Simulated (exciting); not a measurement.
**A series of single points on ZnPt**

System: ZnPt (2 atoms in the cell).
Method: Kohn-Sham DFT of a periodic cell, PBEsol, all-electron LAPW+lo, shipped species files, no spin polarisation (exciting sodium).

The 6 runs differ only in the geometry, by an even scaling of the cell at fixed fractional positions. The structure derives from an entry of the Crystallography Open Database.

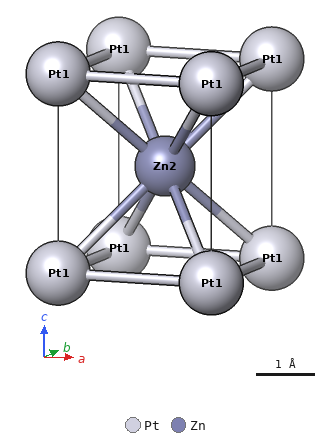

Figure 1. The structure of run 4 (ball-and-stick view of the cell of the calculation, seen slightly off an axis; atoms are numbered from 1 in the order of the input).

## Input of run 4
```
<input>
  <title>ZnPt</title>
  <structure speciespath="./" tshift="false">
    <crystal scale="1">
      <basevect>5.448018888191 0.000000000000 0.000000000000</basevect>
      <basevect>0.000000000000 5.448018888191 0.000000000000</basevect>
      <basevect>0.000000000000 0.000000000000 6.676866724043</basevect>
    </crystal>
    <species speciesfile="Pt.xml" rmt="2.3">
      <atom coord="0.000000000000 0.000000000000 0.000000000000"/>
    </species>
    <species speciesfile="Zn.xml" rmt="2">
      <atom coord="0.500000000000 0.500000000000 0.500000000000"/>
    </species>
  </structure>
  <groundstate do="fromscratch" ngridk="9 9 8" rgkmax="9" gmaxvr="14" lmaxapw="10" lmaxmat="10" lmaxvr="8" xctype="GGA_PBE_SOL" stype="Fermi Dirac" swidth="0.00183747" nempty="14" ValenceRelativity="iora*" epsengy="1e-05" epspot="1e-05" maxscl="60" outputlevel="normal"/>
</input>
```

Command:
```bash
OMP_NUM_THREADS=1 exciting_smp
```

Lattice vectors (Å) and fractional positions of run 4:
```
   2.882967    0.000000    0.000000
   0.000000    2.882967    0.000000
   0.000000    0.000000    3.533246
Pt  0.000000  0.000000  0.000000
Zn  0.500000  0.500000  0.500000
```

Run 5 has the same physical settings and fractional positions; its lattice vectors (Å) are:
```
   2.901689    0.000000    0.000000
   0.000000    2.901689    0.000000
   0.000000    0.000000    3.556190
```

## Results, with one run withheld

```csv
run,volume per atom (Å³),"free energy per atom, from the lowest run given (meV)"
1,13.532,9.96
2,14.107,0.00
3,14.395,6.85
4,14.683,18.55
5,14.971,?
6,15.259,59.54
```

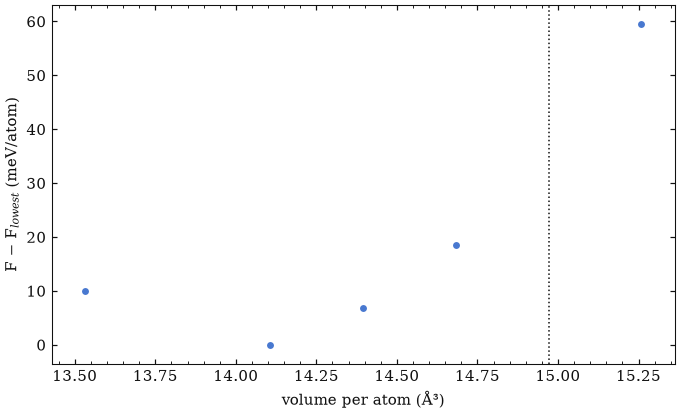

Figure 2. Free energy per atom of the runs given; the dotted line marks run 5.

Fit the runs given and predict run 5.

A cubic polynomial in V^(−2/3) (the Birch–Murnaghan form), fitted to the 5 runs given, misses them by at most 0.44 meV per atom. With x = V^(−2/3) − 0.16914 Å⁻², it reads F = 5.7917 − 3983 x + 6.446e+05 x² + 1.9051e+06 x³ (meV per atom). At run 5 it gives 36.73 meV per atom, and the run itself gives 36.49. The fit has its minimum at 13.996 Å³ per atom, where V d²F/dV² gives 200 GPa. Cell shape and fractional positions are held, so this is the stiffness under even scaling; the relaxed bulk modulus wasn't computed.

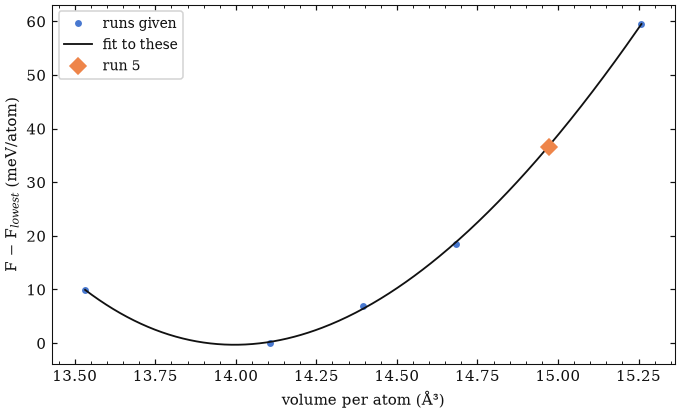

Figure 3. The fit and the withheld run.

## Some lines of the output (run 5)
```
[...]
 Fermi energy                               :         0.37463055
 DOS at Fermi energy (states/Ha/cell)       :        11.43772101
 Absolute change in total energy   (target) :  0.988795E-04  ( 0.100000E-04)
 Total energy                               :    -20236.32871301
 DOS at Fermi energy (states/Ha/cell)       :        11.43772336
 Absolute change in total energy   (target) :  0.570228E-04  ( 0.100000E-04)
 Total energy                               :    -20236.32871537
 DOS at Fermi energy (states/Ha/cell)       :        11.43772729
 Absolute change in total energy   (target) :  0.235562E-05  ( 0.100000E-04)
 Total energy                               :    -20236.32872446
 DOS at Fermi energy (states/Ha/cell)       :        11.43772683
 Absolute change in total energy   (target) :  0.909384E-05  ( 0.100000E-04)
 Total energy                               :    -20236.32872474
 DOS at Fermi energy (states/Ha/cell)       :        11.43772710
```

Notes: Spin–orbit coupling is left out, which matters for Pt.

Wall times with 2 atoms in the input: PBEsol single point, 2.1 min; PBEsol equation of state (5 runs), 2.2 to 2.9 min each. They ran on one thread of Intel Xeon 6975P-C (Granite Rapids). The times give a sense of scale, and aren't a controlled comparison. The hosts were shared, so the times are rough.
